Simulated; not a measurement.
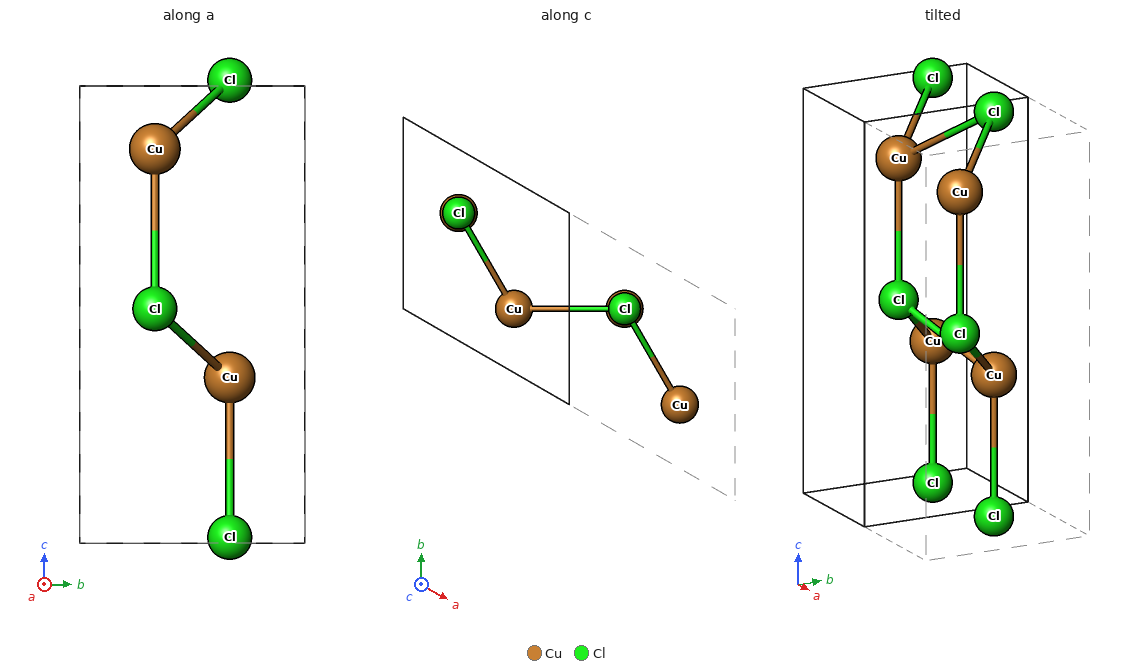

Shown here is a ball-and-stick view of the crystal, taken along the a axis, along the c axis and slightly off an axis. The picture spans 2×1×1 cells, one conventional unit cell being drawn with solid lines. Cell: a = 3.704 Å, b = 3.704 Å, c = 6.526 Å, α = 90.00°, β = 90.00°, γ = 120.00°.

Write a short crystallographic description.

The formula is CuCl. The lattice is primitive hexagonal and the space group P6_3mc (No. 186). Counting shared atoms by their share gives 2 Cu, 2 Cl, or 4 atoms. Cu is surrounded by four Cl in a distorted tetrahedral arrangement at about 2.3 to 2.4 Å. The coordination shell of Cl holds four Cu in a distorted tetrahedral arrangement at about 2.3 to 2.4 Å. The bonds build a three-dimensional framework.

Source of the structure: a structure listed in the Materials Project. The cell was then strained or its atoms displaced on purpose. A calculation with the program used it as input.

The run behind this (4 atoms in its input, 3 SCF iterations) needed 23 s on one thread (processor not recorded). The program was a development build.
